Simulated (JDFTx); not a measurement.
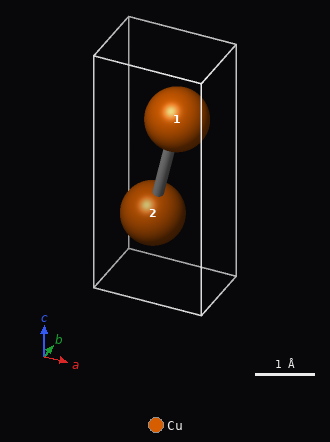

The input geometry (ball-and-stick view of the cell of the calculation, seen slightly off an axis; atoms are numbered from 1 in the order of the input). Near neighbours in the crystal (not all of them lie inside the picture): Cu has 12 Cu at 2.52 to 2.53 Å.

Single-point calculation at one volume of an equation of state of Cu

- system: Cu (2 atoms in the cell)
- method: Kohn-Sham DFT of a periodic cell, PBE, PseudoDojo-SR-PBE-0.5-standard, no spin polarisation (JDFTx 1.7.0 (patched build))

The structure derives from a Materials Project entry. It belongs to a series of runs on one base structure; here: volume scaled by 1.0.

## Log
```
*************** JDFTx 1.7.0 (patched build) ***************

Input parsed successfully to the following command list (including defaults):
[... the input with its defaults ...]

---------- Setting up symmetries ----------

Found 24 point-group symmetries of the bravais lattice
Found 24 space-group symmetries with basis
Applied RMS atom displacement 2.76479e-10 bohrs to make symmetries exact.

---------- Initializing the Grid ----------
R =
[      4.78875     -2.39437            0  ]
[            0      4.14718            0  ]
[            0            0      7.77163  ]
unit cell volume = 154.343
G =
[    1.31207   0.757525         -0  ]
[          0    1.51505          0  ]
[          0         -0   0.808477  ]
Minimum fftbox size, Smin = [  44  44  68  ]
Chosen fftbox size, S = [  48  48  70  ]

---------- Initializing tighter grid for wavefunction operations ----------
R =
[      4.78875     -2.39437            0  ]
[            0      4.14718            0  ]
[            0            0      7.77163  ]
unit cell volume = 154.343
G =
[    1.31207   0.757525         -0  ]
[          0    1.51505          0  ]
[          0         -0   0.808477  ]
Minimum fftbox size, Smin = [  32  32  48  ]
Chosen fftbox size, S = [  32  32  48  ]

---------- Exchange Correlation functional ----------
Initalized PBE GGA exchange.
Initalized PBE GGA correlation.

---------- Setting up pseudopotentials ----------
Width of ionic core gaussian charges (only for fluid interactions / plotting) set to 0

Reading pseudopotential file 'pseudo/Cu.upf':
  'Cu' pseudopotential, 'PBE' functional
  Generated using ONCVPSP code by D. R. Hamann
  19 valence electrons, 4 orbitals, 6 projectors, 1001 radial grid points, with lMax = 2
    3S    l: 0   occupation:  2.0   eigenvalue: -4.215294
    3P    l: 1   occupation:  6.0   eigenvalue: -2.651240
    3D    l: 2   occupation: 10.0   eigenvalue: -0.185165
    4S    l: 0   occupation:  1.0   eigenvalue: -0.169411
  Core radius for overlap checks: 1.70 bohrs.

Initialized 1 species with 2 total atoms.

Folded 1 k-points by 12x12x7 to 1008 k-points.

---------- Setting up k-points, bands, fillings ----------
Reduced to 76 k-points under symmetry.
Computing the number of bands and number of electrons
Calculating initial fillings.
nElectrons:  38.000000   nBands: 26   nStates: 76

----- Setting up reduced wavefunction bases (one per k-point) -----
average nbasis = 2299.535 , ideal nbasis = 2299.947

---------- Setting up ewald sum ----------
Optimum gaussian width for ewald sums = 1.906488 bohr.
Real space sum over 1521 unit cells with max indices [  6  6  4  ]
Reciprocal space sum over 2057 terms with max indices [  5  5  8  ]

---------- Allocating electronic variables ----------
Initializing wave functions:  linear combination of atomic orbitals
Note: number of bands (26) exceeds available atomic orbitals (20)
Cu pseudo-atom occupations:   s ( 2 1 )  p ( 6 )  d ( 10 )
	FillingsUpdate:  mu: +0.631136642  nElectrons: 38.000000
LCAOMinimize: Iter:   0  F: -370.9107072932220603  |grad|_K:  3.082e-03  alpha:  1.000e+00
	FillingsUpdate:  mu: +0.685177631  nElectrons: 38.000000
LCAOMinimize: Iter:   1  F: -370.9965631797007859  |grad|_K:  5.514e-04  alpha:  4.730e-01  linmin:  3.313e-01  cgtest: -1.132e+00
LCAOMinimize: 	Bad step direction: g.d > 0.
[... 11 lines of inner loops ...]
LCAOMinimize: Iter:   6  F: -370.9999804826844070  |grad|_K:  1.195e-08  alpha:  9.701e-01  linmin: -5.304e-04  cgtest:  5.032e-02
	FillingsUpdate:  mu: +0.671010751  nElectrons: 38.000000
LCAOMinimize: Iter:   7  F: -370.9999804826870786  |grad|_K:  4.408e-09  alpha:  5.844e-01  linmin:  2.891e-03  cgtest: -1.364e-02
LCAOMinimize: Converged (|Delta F|<1.000000e-06 for 2 iters).

-------- Electronic minimization -----------
Will mix electronic density at each iteration.
	FillingsUpdate:  mu: +0.671010751  nElectrons: 38.000000
	FillingsUpdate:  mu: +0.660714313  nElectrons: 38.000000
SCF: Cycle:  0   F: -371.029242264635059   dF: -2.926e-02   |Residual|: 7.109e-02   |deigs|: 7.081e-02
	FillingsUpdate:  mu: +0.666967331  nElectrons: 38.000000
SCF: Cycle:  1   F: -371.031252082794992   dF: -2.010e-03   |Residual|: 2.225e-02   |deigs|: 1.284e-02
	FillingsUpdate:  mu: +0.664624345  nElectrons: 38.000000
SCF: Cycle:  2   F: -371.031434901947080   dF: -1.828e-04   |Residual|: 1.185e-02   |deigs|: 3.443e-03
	FillingsUpdate:  mu: +0.664723213  nElectrons: 38.000000
SCF: Cycle:  3   F: -371.031451106861368   dF: -1.620e-05   |Residual|: 1.686e-03   |deigs|: 7.726e-04
	FillingsUpdate:  mu: +0.664536432  nElectrons: 38.000000
SCF: Cycle:  4   F: -371.031451432209622   dF: -3.253e-07   |Residual|: 1.112e-03   |deigs|: 3.526e-04
	FillingsUpdate:  mu: +0.664614371  nElectrons: 38.000000
SCF: Cycle:  5   F: -371.031452089297545   dF: -6.571e-07   |Residual|: 6.880e-05   |deigs|: 1.761e-04
	FillingsUpdate:  mu: +0.664607776  nElectrons: 38.000000
SCF: Cycle:  6   F: -371.031452108956046   dF: -1.966e-08   |Residual|: 3.149e-05   |deigs|: 7.120e-05
	FillingsUpdate:  mu: +0.664606277  nElectrons: 38.000000
SCF: Cycle:  7   F: -371.031452111677879   dF: -2.722e-09   |Residual|: 1.467e-05   |deigs|: 5.560e-05
	FillingsUpdate:  mu: +0.664604959  nElectrons: 38.000000
SCF: Cycle:  8   F: -371.031452111965962   dF: -2.881e-10   |Residual|: 3.282e-05   |deigs|: 4.947e-05
	FillingsUpdate:  mu: +0.664606935  nElectrons: 38.000000
SCF: Cycle:  9   F: -371.031452112634952   dF: -6.690e-10   |Residual|: 6.327e-06   |deigs|: 2.248e-04
SCF: Converged (|Delta E|<1.000000e-09 for 2 iters).

Setting wave functions to eigenvectors of Hamiltonian

# Stress tensor in Cartesian coordinates [Eh/a0^3]:
[ -0.000236603            0            0  ]
[            0 -0.000236603            0  ]
[            0            0 -0.000254895  ]

# Ionic positions in lattice coordinates:
ion Cu   0.666666666666667   0.333333333333333   0.750000000000000 1
ion Cu   0.333333333333333   0.666666666666667   0.250000000000000 1

# Forces in Cartesian coordinates:
force Cu  -0.000000000000000   0.000000000000000   0.000000000000000 1
force Cu  -0.000000000000000   0.000000000000000   0.000000000000000 1

# Energy components:
   Eewald =     -244.8915035094568395
       EH =      111.2701774356016386
     Eloc =     -306.2370752957916693
      Enl =      -66.8272251887025419
      Exc =      -46.6691183980398918
 Exc_core =        8.1891247092377242
       KE =      174.1344704619123149
-------------------------------------
     Etot =     -371.0311497852392222
       TS =        0.0003023273957355
-------------------------------------
        F =     -371.0314521126349518

IonicMinimize: Iter:   0  F: -371.031452112634952  |grad|_K:  6.378e-41
IonicMinimize: Converged (|grad|_K<1.000000e-04).

#--- Lowdin population analysis ---
# oxidation-state Cu +0.163 +0.163

Dumping 'run.eigStats' ...
	eMin: -3.474456 at state 0 ( [ +0.000000 +0.000000 +0.000000 ] spin 0 )
	HOMO: +0.664143 at state 29 ( [ +0.083333 +0.083333 +0.142857 ] spin 0 )
	mu  : +0.664607
	LUMO: +0.665678 at state 24 ( [ +0.000000 +0.500000 +0.000000 ] spin 0 )
	eMax: +1.581093 at state 4 ( [ +0.000000 +0.083333 +0.000000 ] spin 0 )
	HOMO-LUMO gap: +0.001535
	Optical gap  : +0.031206 at state 55 ( [ +0.166667 +0.250000 +0.428571 ] spin 0 )
Done!
```

This output came from the following input.

## Input
```
lattice \
    4.7887486792    -2.3943743396     0.0000000000 \
    0.0000000000     4.1471780086     0.0000000000 \
    0.0000000000     0.0000000000     7.7716328581
coords-type Lattice
ion Cu     0.6666666667     0.3333333333     0.7500000000 1
ion Cu     0.3333333333     0.6666666667     0.2500000000 1

ion-species pseudo/Cu.upf
elec-cutoff 46 368
elec-ex-corr gga-PBE
kpoint-folding 12 12 7
elec-smearing Fermi 0.0018374661
elec-n-bands 26
electronic-SCF nIterations 100 energyDiffThreshold 1e-09
electronic-minimize nIterations 30 energyDiffThreshold 1e-7
forces-output-coords Cartesian

dump-name run.$VAR
dump End Ecomponents EigStats BandEigs Kpoints Forces Stress ElecDensity Dtot KEdensity
```

Command:
```bash
jdftx -c 1 -i Cu.in -o Cu.out
```

## Key numbers

```tsv
quantity	value
outcome	converged
space group (tolerance 0.01 Å)	P6₃/mmc (194)
electrons treated	38
free energy	−10096.2802 eV
Fermi energy	18.085 eV
gap on the k-point mesh	none (metallic)
pressure	7.14 GPa
largest force (length of the vector)	under 0.001 eV/Å
hardware	1 thread of Intel Xeon (Sapphire Rapids), 32 GiB of memory available, shared host
wall time	80 s
peak memory	0.24 GiB
```

## Remarks

The cell is under a pressure of 7.1 GPa at this level, so it is not at its equilibrium volume.
